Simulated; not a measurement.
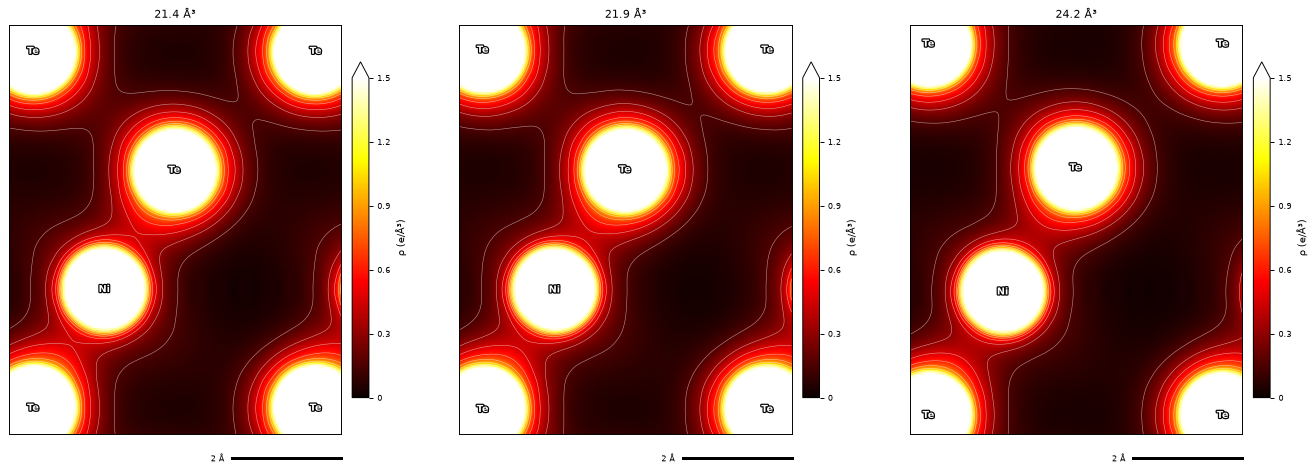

NiTe2. The valence pseudo-density of cells scaled evenly to different volumes (given per atom above each panel), on the (110) plane of each (indices in the axes of the cell below), at one length scale and on one colour scale.

The program warned that a starting moment wasn't kept; spin-polarised, but the moments vanished.

Computed with an electronic-structure code, Kohn-Sham DFT of a periodic cell, PBEsol, built-in PAW.

Core electrons are frozen (PAW), and the valence fields are smoothed inside the atomic spheres.

The largest cell:

```yaml
crystal:
  lattice:
    - [3.93673, 0.00000, 0.00000]
    - [-1.96836, 3.40930, 0.00000]
    - [0.00000, 0.00000, 5.40089]
  atoms:
    - { symbol: Te, position: [0.66667, 0.33333, 0.75000] }
    - { symbol: Te, position: [0.33333, 0.66667, 0.25000] }
    - { symbol: Ni, position: [0.00000, 0.00000, 0.00000] }
```

| volume (Å³/atom) | Ni–Te contact in the plane (Å) | ρ at its midpoint (e/Å³) | pressure (GPa) | 
| --- | --- | --- | --- |
| 21.43 | 2.540 | 0.467 | 2.3 | 
| 21.88 | 2.558 | 0.454 | 0.3 | 
| 22.79 | 2.593 | ? | ? | 
| 24.16 | 2.644 | 0.398 | −7.0 | 

Question: Estimate the missing row, and compare with the calculation.

Answer: Over the known rows ln ρ falls by 1.54 per Å of Ni–Te distance (a least-squares line), which gives 0.430 e/Å³ at 2.593 Å; the calculation gives 0.430 e/Å³. For the pressure, a straight line in volume between the neighbouring rows gives −2.6 GPa; the calculation gives −3.1, lower because pressure rises ever faster on compression.

Run times: 4 timed runs behind this (PBEsol single point; inputs of 3 atoms) needed 5.5 to 6.1 s of wall time each, on 2 threads of Intel Xeon Platinum 8488C (Sapphire Rapids). Launch command: `dft run input.yaml --threads 2 --pin off --max-ram 5632MiB --backend cpu --events-out ev --progress --plain --runs-dir out`. The hosts were shared, so the times are rough. The program was a development build.
